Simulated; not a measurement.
**Single-point calculation, with input and output: SnO**

- system: SnO (slab, 8 atoms in the cell)
- method: DFT PBE+D3(BJ), scalar-relativistic, plane waves, PAW, PAW set soft_1, no spin polarisation

The structure derives from an entry of the Crystallography Open Database.

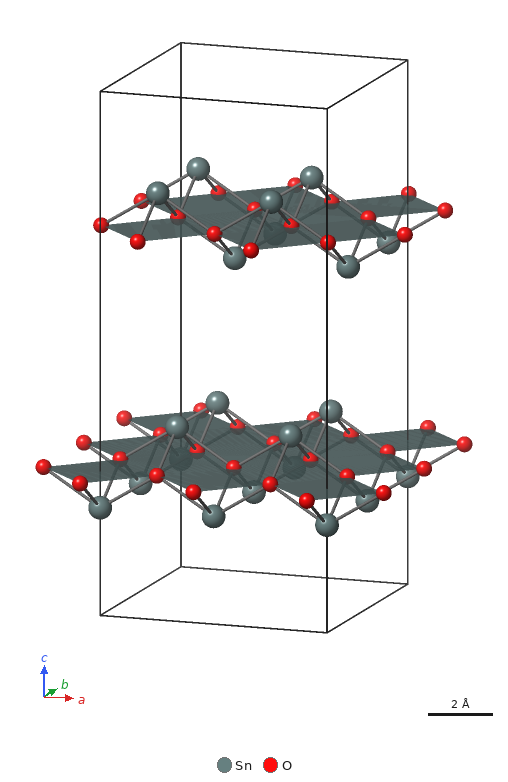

Figure 1. The structure as given in the input (polyhedral view of the 2 × 2 repeat of the cell, with the vacuum cut short, seen slightly off an axis; polyhedra are completed across the faces of the cell). An atom can appear more than once, as a periodic image.

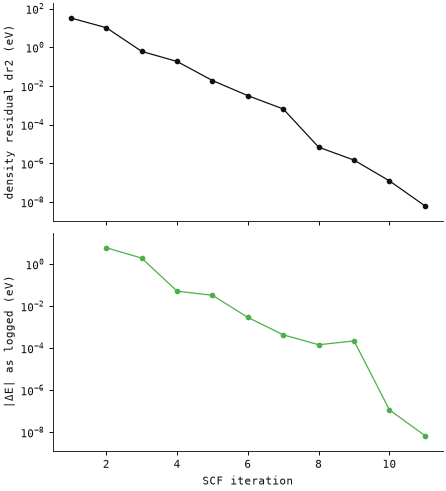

Figure 2. Convergence of the self-consistent field: density residual dr2 and size of the energy change against the SCF iteration. The residual falls at every step.

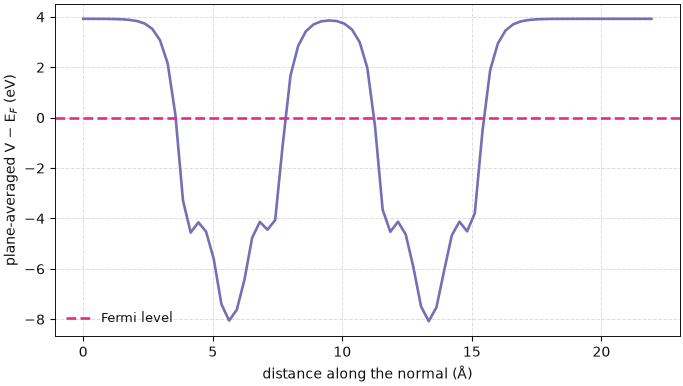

Figure 3. Plane average of the electrostatic potential energy of an electron across the cell, from the Fermi level. The vacuum level lies 3.92 eV above the Fermi level.

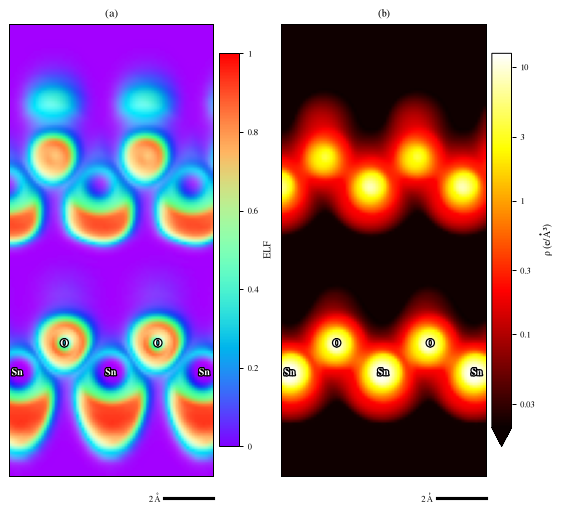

Figure 4. (a) electron localisation function; (b) valence pseudo-density on the (100) plane of the calculation cell, a cut from vacuum to vacuum. Sn–O (2.25 Å): ρ at the midpoint is about 0.44 e/Å³; the ELF is about 0.20 at the midpoint. The density dies away to nearly zero in the vacuum. In a PAW calculation such maps are meaningful between the atoms, not at the nuclei.

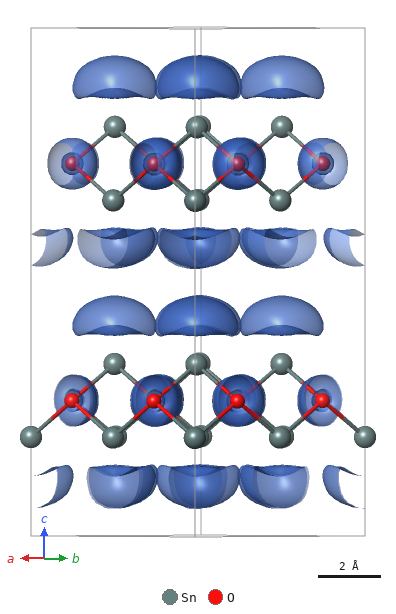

Figure 5. Isosurface of the ELF at 0.7 (blue), seen at an oblique angle. Core shells and regions of very low density are left out. Sticks mark near contacts. Values along some short contacts: Sn–O (2.25 Å): the ELF is about 0.20 at the midpoint.

The input that produced these results follows, with the program's output.

## The input
```yaml
crystal:
  lattice:
    - [3.820152616, 0.0002954389, 0.0]
    - [-0.0003145156, 3.8201526145, 0.0]
    - [0.0, 0.0, 22.2260756252]
  atoms:
    - { symbol: Sn, position: [0.9999453016, 0.9999453016, 0.202464892] }
    - { symbol: O, position: [0.9999461184, 0.4999461184, 0.2556240248] }
    - { symbol: O, position: [0.4999461184, 0.9999461184, 0.2556240248] }
    - { symbol: Sn, position: [0.4999453016, 0.4999453016, 0.3087831576] }
    - { symbol: Sn, position: [0.8749453016, 0.8749453016, 0.5472418081] }
    - { symbol: O, position: [0.8749461184, 0.3749461184, 0.6004009409] }
    - { symbol: O, position: [0.3749461184, 0.8749461184, 0.6004009409] }
    - { symbol: Sn, position: [0.3749453016, 0.3749453016, 0.6535600738] }
basis:
  ecutwfc: 420
kpoints:
  mp_grid: { grid: [7, 7, 1] }
hamiltonian:
  xc: pbe
  pseudopotentials: { kind: paw, paw: { folder: soft_1 } }
  dispersion: d3bj
scf:
  occupations: { method: gaussian, width: 0.05 }
output:
  forces: true
  eigenvalues: true
  write_density: true
  write_potential: true
  elf: true
  volumetric_format: npy
efield:
  axis: 3
  dipole_correction: true
  ramp_width: 0.04
```

Command:
```bash
dft run input.yaml --threads 2 --pin off --max-ram 6144MiB --backend cpu --events-out ev --progress --plain --runs-dir out
```

## What the program printed
```
Engine: dft, aarch64-unknown-linux-gnu
Pseudopotentials: kind: paw
Pseudopotential: Sn, paw, valence charge 14, recommended cutoff 420 eV (normal), [file]
Pseudopotential: O, paw, valence charge 6, recommended cutoff 420 eV (normal), [file]
Functional definition: PBE
  parameter kappa = 0.804
  parameter beta = 0.06672455060314922
  exchange = pbe_x(kappa = kappa, mu = beta*pi^2/3)
  correlation = pbe_c(beta = beta)
Crystal: 8 atoms, lattice volume = 324.358 Å³
Basis set: ecut = 420 eV, 6355 PW (Γ), exchange–correlation on 54×54×300 points (8 copies of the dense FFT grid, shifted against one another)
Bands: 48, of which v1, the nominal top of the filled ones, is band 40 counted from 1 (39 counted from 0)
Symmetry: 2 space group operations
k-points: 16 of 49 (time reversal used)
Non-local potential: Sn, projectors of the file, l = 0: 2, l = 1: 2, l = 2: 2, l = 3: 1
Non-local potential: O, projectors of the file, l = 0: 2, l = 1: 2, l = 2: 1
PAW form: soft (Blöchl's): semilocal exchange-correlation on the pseudo side does not see the compensation charge
PAW one-centre angular grid: Sn, 590 points (default); XC on 64 Gauss nodes
PAW one-centre angular grid: O, 110 points (default); XC on 64 Gauss nodes
Initial density: superposition of atomic densities (neutral atoms: chi_scale 0, normalization atom)
Initial wavefunctions: pseudopotential atomic-orbital guess
Functional: x = pbe(κ = 0.804, μ = 0.2195149727645171), c = pbe(β = 0.06672455060314922)
SCF iter   1: F=—  HF=-26376.195478 eV  |F-HF|=—  |Δ(HF+E_count)|=         —  Δρ=9.28e-2  dr2=3.32e1  ethr=3.10e-3  p=-0.000 e·Å  D=-2.68e-7 V/Å  ΔV_dip=0.00 eV  dr2_dipole=3.88e-9  V_vac-E_F(+/−)=5.68/5.68 eV  ⟨swp⟩=6.9  Hψ=2918  notcnv=0
efield: sawtooth ramp at fractional position 0.9080 (placed from the atoms, in the widest stretch of the axis that holds none; the zero of the levels goes with the place), width 0.0400; the density the first Hamiltonian is built on has a dipole p = -0.000 e·Å; the dipole correction subtracts the counter field D = -2.68e-7 V/Å, which shifts the + side's vacuum level by +0.00 eV against the − side's; the planar-averaged density in the ramp window peaks in size at 2.3e-5 e/Å³
preconditioner: auto → Resta (q_TF=auto, 2.161 Å⁻¹)  ε∞=2.0  [insulator: Δε(μ)=3.665 eV  Ē_g=18.171 eV  σ=0.050 eV  W_gap=1.00  n_scr=50 (ndim 8)  ℏωp=18.4 eV  f_vac=0.468  D(μ)=0.00/eV (n_scr^D=0)  ε∞_Penn≈2.0  vacuum switching on, ρ_ref=2.4e-2 e/Å³]
SCF iter   2: F=—  HF=-26370.097085 eV  |F-HF|=—  |Δ(HF+E_count)|=    6.10e0  Δρ=6.57e-2  dr2=1.05e1  ethr=3.10e-3  p=-0.000 e·Å  D=-2.81e-5 V/Å  ΔV_dip=0.00 eV  dr2_dipole=2.77e-8  V_vac-E_F(+/−)=3.19/3.19 eV  ⟨swp⟩=4.8  Hψ=2007  notcnv=0  defer=52
SCF iter   3: F=—  HF=-26368.137643 eV  |F-HF|=—  |Δ(HF+E_count)|=    1.96e0  Δρ=1.43e-2  dr2=6.26e-1  ethr=3.10e-3  p=0.000 e·Å  D=1.59e-6 V/Å  ΔV_dip=-0.00 eV  dr2_dipole=9.75e-11  V_vac-E_F(+/−)=4.19/4.19 eV  ⟨swp⟩=3.0  Hψ=1364  notcnv=0  defer=53
SCF iter   4: F=—  HF=-26368.085271 eV  |F-HF|=—  |Δ(HF+E_count)|=   5.24e-2  Δρ=5.91e-3  dr2=1.88e-1  ethr=7.82e-4  p=0.000 e·Å  D=9.21e-6 V/Å  ΔV_dip=-0.00 eV  dr2_dipole=1.10e-10  V_vac-E_F(+/−)=3.66/3.66 eV  ⟨swp⟩=3.1  Hψ=1213  notcnv=0  defer=53
SCF iter   5: F=—  HF=-26368.052114 eV  |F-HF|=—  |Δ(HF+E_count)|=   3.32e-2  Δρ=1.94e-3  dr2=1.94e-2  ethr=2.35e-4  p=0.000 e·Å  D=5.02e-6 V/Å  ΔV_dip=-0.00 eV  dr2_dipole=4.21e-11  V_vac-E_F(+/−)=3.86/3.86 eV  ⟨swp⟩=2.2  Hψ=958  notcnv=0  defer=53
SCF iter   6: F=—  HF=-26368.049182 eV  |F-HF|=—  |Δ(HF+E_count)|=   2.93e-3  Δρ=5.53e-4  dr2=3.21e-3  ethr=2.43e-5  p=-0.000 e·Å  D=-3.14e-6 V/Å  ΔV_dip=0.00 eV  dr2_dipole=2.41e-12  V_vac-E_F(+/−)=3.89/3.89 eV  ⟨swp⟩=2.4  Hψ=1078  notcnv=0  defer=53
SCF iter   7: F=—  HF=-26368.048746 eV  |F-HF|=—  |Δ(HF+E_count)|=   4.36e-4  Δρ=3.58e-4  dr2=6.57e-4  ethr=4.01e-6  p=-0.000 e·Å  D=-3.66e-6 V/Å  ΔV_dip=0.00 eV  dr2_dipole=2.09e-10  V_vac-E_F(+/−)=3.93/3.93 eV  ⟨swp⟩=2.0  Hψ=888  notcnv=0  defer=53
SCF iter   8: F=—  HF=-26368.048599 eV  |F-HF|=—  |Δ(HF+E_count)|=   1.47e-4  Δρ=4.36e-5  dr2=6.97e-6  ethr=8.21e-7  p=0.000 e·Å  D=2.66e-6 V/Å  ΔV_dip=-0.00 eV  dr2_dipole=1.50e-10  V_vac-E_F(+/−)=3.92/3.92 eV  ⟨swp⟩=2.0  Hψ=973  notcnv=0  defer=53
SCF iter   9: F=—  HF=-26368.048375 eV  |F-HF|=—  |Δ(HF+E_count)|=   2.24e-4  Δρ=2.18e-5  dr2=1.49e-6  ethr=8.72e-9  p=-0.000 e·Å  D=-3.30e-6 V/Å  ΔV_dip=0.00 eV  dr2_dipole=4.11e-10  V_vac-E_F(+/−)=3.92/3.92 eV  ⟨swp⟩=3.0  Hψ=1405  notcnv=0  defer=53
SCF iter  10: F=—  HF=-26368.048375 eV  |F-HF|=—  |Δ(HF+E_count)|=   1.16e-7  Δρ=6.28e-6  dr2=1.26e-7  ethr=1.86e-9  p=0.000 e·Å  D=1.17e-6 V/Å  ΔV_dip=-0.00 eV  dr2_dipole=4.65e-11  V_vac-E_F(+/−)=3.92/3.92 eV  ⟨swp⟩=2.0  Hψ=1011  notcnv=0  defer=53
SCF iter  11: F=-26368.048375 eV  HF=-26368.048375 eV  |F-HF|=1.27e-9  |Δ(HF+E_count)|=   7.02e-9  Δρ=1.52e-6  dr2=6.48e-9  ethr=1.25e-10  p=-0.000 e·Å  D=-1.85e-7 V/Å  ΔV_dip=0.00 eV  dr2_dipole=2.60e-14  V_vac-E_F(+/−)=3.92/3.92 eV  ⟨swp⟩=20.2  Hψ=6785  notcnv=0
SCF 1 converged in 11 iterations: F = -26368.048375 eV  dr2 = 6.48e-9
  greatest PAW one-centre occupation: 0.993 electrons in one spin orbital (limit 2), on the Sn atom at site 4 (counted from 0), in its partial waves of l = 2
WARN: The output density's exchange-correlation potential varies sharply where the density is thin. Do not read a vacuum level from v_tot or v_xc, or from such a field of the output density. On a cell that repeats whose density bears no net charge and no dipole along the vacuum's axis use v_es (v_loc + v_h of the components); under efield.dipole_correction with no amplitude use v_es + v_field, which holds any external_charges[].barrier, or the levels of the report's work_function block, which leave it out; under a non-zero efield.amplitude the vacuum is tilted and has no level; on a cell that repeats and bears such a dipole with no correction it is tilted too, and efield.dipole_correction with no amplitude gives each side of its ramp a level where efield: is served; in a cell that repeats whose density bears a net charge (total_charge, or a fill off its count) it is curved and has none; of a slab under crystal.periodic whose density bears no net charge use v_es, which has a level on each side, short of where the two are joined; of another it falls or rises all the way out and has none; of a slab beside external_charges read slab_vacuum_level instead, which it has where they leave it neutral. The grid or the basis barely resolves most such structure, and the values can differ between equally converged runs; as a rule a tighter scf.convergence.dr2_threshold does not remove it. Where the density itself ripples (under the LDA too) a higher basis.ecutwfc lessens it. The files hold the spikes' plane waves up to the density's cutoff. Files: v_tot_of_output_density and the like, and their columns of v_z.tsv (output.write_potential); v_xc_of_output_density and the like, and their columns of v_comp_z.tsv (output.write_potential_components). Measured: with its Gaussian average of σ = 0.25 Å subtracted twice, the exchange-correlation potential is over 0.1 eV at 1332 of the grid points where the equally averaged density (valence and model cores) is under 1e-3 e/Å³, and 0.707 eV at the most among them, at an averaged density of 5.6e-7 e/Å³. The input density's (outcome.potential() and, of a run that writes arrays, v_tot and v_xc) is over 0.1 eV, so measured, at 1244 points of its own thin density, 0.570 eV at the most. See output.write_potential in the manual, Limitations
SCF converged after 11 iterations
Free energy (F): -26368.048375 eV
Harris-Foulkes:  -26368.048375 eV  (|F-HF|=1.27e-9)
Internal energy: -26368.048375 eV  (E = F + TS)
E sigma→0 (E₀):  -26368.048375 eV
Fermi energy:    2.234592 eV
Dipole field:    D = -0.000000 V/Å  (p = -0.000001 e·Å, saw-weighted, corrected)
Work function:   Φ+ = 3.9228 eV   Φ− = 3.9229 eV
Levels:          The Fermi level and band energies are counted from a zero that moves with the ramp; work functions are not
--- Per-component energies (eV) ---
  E_band       = -990.427650
  E_kinetic    = 1341.645125
  E_local      = -32287.056437  (includes V_loc(G=0)·N_el)
  E_nonlocal   = 789.979188
  E_hartree    = 15655.723714
  E_xc         = -787.945792
  E_vxc        = -683.200795  (∫ρ·V_xc dr)
  E_paw        = -18126.205785  (= ΣΔE_a)
  E_vpaw       = -1463.247767  (= ΣTr[D̂ρ^β])
  E_aug_tail   = 0.004188  (compensation charges beyond the density's cutoff)
  E_efield     = 0.000000  (sawtooth field / dipole correction)
  E_vefield    = 0.000000  (∫n·V_field dr)
  E_ewald      = 7046.977419
  E_disp       = -1.169993  (pairwise vdW)
  E_smearing   = -0.000000  (= −TS)
  E_closure    = 0.000000  (closes the sum)
  Σ components = -26368.048375   (vs F -26368.048375, Δ=0.00e0)
--- Forces (eV/Å), atoms counted from 1 ---
  atom   1  Sn    -0.00020262    -0.00020265     0.00686379
  atom   2  O     -0.00116599     0.00038325     0.00245858
  atom   3  O      0.00038343    -0.00116593     0.00245858
  atom   4  Sn    -0.00017947    -0.00017950     0.04189070
  atom   5  Sn     0.00020016     0.00020019    -0.04191376
  atom   6  O     -0.00040442     0.00114582    -0.00245850
  atom   7  O      0.00114589    -0.00040424    -0.00245850
  atom   8  Sn     0.00022320     0.00022324    -0.00683831
  max |Σ_I F_I| component: 2.57e-6 eV/Å
--- Band table (eV; the first three rows and the last of 16) ---
  k-point 0: bands = ["-19.8183", "-19.8183", "-19.4589", "-19.4589", "-19.4152", "-19.4152", "-19.4152", "-19.4152", "-19.4058", "-19.4058", "-19.3734", "-19.3734", "-19.3687", "-19.3687", "-19.3397", "-19.3397", "-19.3335", "-19.3335", "-19.3335", "-19.3335", "-17.8840", "-17.8840", "-15.3849", "-15.3848", "-6.1387", "-6.1245", "-3.8830", "-3.8830", "-3.8829", "-3.8828", "-2.9888", "-2.9132", "-1.3027", "-1.3026", "-0.8967", "-0.8966", "-0.8966", "-0.8965", "0.6035", "0.8082", "3.6335", "3.9440", "3.9453", "4.4031", "5.8891", "6.3788", "6.3792", "6.4068"]
  k-point 1: bands = ["-19.8089", "-19.8089", "-19.4589", "-19.4589", "-19.4179", "-19.4179", "-19.4146", "-19.4146", "-19.4100", "-19.4100", "-19.3995", "-19.3995", "-19.3706", "-19.3706", "-19.3623", "-19.3622", "-19.3341", "-19.3340", "-19.3252", "-19.3252", "-17.7219", "-17.7219", "-15.4803", "-15.4803", "-6.0880", "-6.0757", "-3.8785", "-3.8768", "-3.7562", "-3.7561", "-3.2383", "-3.1913", "-1.5260", "-1.5209", "-1.0736", "-1.0735", "-0.8732", "-0.8351", "0.6389", "0.8262", "4.0731", "4.3483", "4.3601", "4.8614", "5.5773", "5.6201", "6.1471", "6.5569"]
  k-point 2: bands = ["-19.7827", "-19.7827", "-19.5507", "-19.5507", "-19.4238", "-19.4238", "-19.4191", "-19.4191", "-19.4142", "-19.4142", "-19.4113", "-19.4113", "-19.3631", "-19.3630", "-19.3454", "-19.3454", "-19.3369", "-19.3369", "-19.3214", "-19.3213", "-17.3110", "-17.3110", "-15.7673", "-15.7673", "-5.9156", "-5.9075", "-3.9887", "-3.9748", "-3.7162", "-3.7117", "-3.3920", "-3.3919", "-1.9296", "-1.9277", "-1.5478", "-1.5478", "-0.6857", "-0.6034", "0.6686", "0.7983", "4.4984", "4.5763", "4.6929", "4.9069", "5.2258", "5.7045", "5.9914", "6.1175"]
  k-point 15: bands = ["-19.7530", "-19.7530", "-19.7388", "-19.7387", "-19.4256", "-19.4256", "-19.4246", "-19.4246", "-19.3930", "-19.3930", "-19.3919", "-19.3919", "-19.3297", "-19.3297", "-19.3268", "-19.3268", "-19.3137", "-19.3136", "-19.3120", "-19.3120", "-16.3345", "-16.3344", "-16.2047", "-16.2046", "-6.6389", "-6.6387", "-6.5067", "-6.5062", "-3.2456", "-3.2420", "-3.0165", "-3.0152", "-0.5106", "-0.5102", "-0.2784", "-0.2783", "-0.0230", "-0.0050", "0.1912", "0.2148", "3.7746", "3.8684", "4.0443", "4.1231", "5.7492", "5.9354", "5.9913", "6.1168"]
```

## Key numbers

```json
{"quantity": "outcome", "value": "converged"}
{"quantity": "electrons treated", "value": "80"}
{"quantity": "free energy", "value": "−26368.0484 eV"}
{"quantity": "vacuum level above the Fermi level, top face", "value": "3.92 eV"}
{"quantity": "vacuum level above the Fermi level, bottom face", "value": "3.92 eV"}
{"quantity": "Fermi energy", "value": "2.235 eV"}
{"quantity": "gap on the k-point mesh", "value": "2.80 eV"}
{"quantity": "vacuum level above the Fermi level (upper face)", "value": "3.92 eV"}
{"quantity": "largest force (length of the vector)", "value": "0.042 eV/Å"}
{"quantity": "hardware", "value": "2 threads of Arm Neoverse N1, 98 GiB of memory available, shared host"}
{"quantity": "wall time", "value": "34 s (CPU time 64 s)"}
{"quantity": "peak memory", "value": "0.57 GiB"}
```

The program warns: the exchange-correlation potential is rough where the density is thin.
